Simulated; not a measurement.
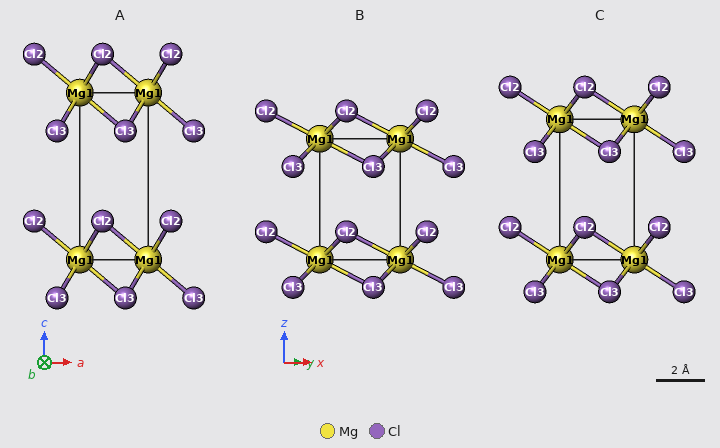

A scan of crystalline MgCl₂ (P-3m1): the ratio of the cell's length along z to its lengths across, counted as 1 for the reference, is changed at fixed volume (a c/a path), with the atoms kept at their fractional coordinates. x, y and z are the Cartesian axes of the input. A ball-and-stick model of the cell of the calculation, seen along the b axis.

These are results of DFT PBEsol, scalar-relativistic, plane waves, PAW, not measurements. (plane-wave cutoff 420 eV; k-point mesh 9 × 9 × 4; occupations gaussian; smearing width 0.05 eV; no spin polarisation). Energies (free energies at the smearing named) are counted from the cell as listed in its source, which wasn't relaxed.

### Order these geometries by energy, lowest first.

Lowest first: C (the relative ratio 1.00, 0.0 meV/atom), B (the relative ratio 0.80, 87.2 meV/atom), A (the relative ratio 1.30, 141.8 meV/atom). Over the whole scan: of the computed points the lowest is at the relative ratio 1.00, 0.0 meV/atom. The distortion keeps the space group P-3m1. At the relative ratio 1.30 the cell of the drawing goes a 3.641 → 3.336 Å, b 3.641 → 3.336 Å, c 5.927 → 7.060 Å.

Timing: 9 of the runs behind this (PBEsol single point; inputs of 3 atoms) took 2.1 to 2.2 s of wall time each (median 2.2 s), on one thread (processor not recorded). The program was a development build.
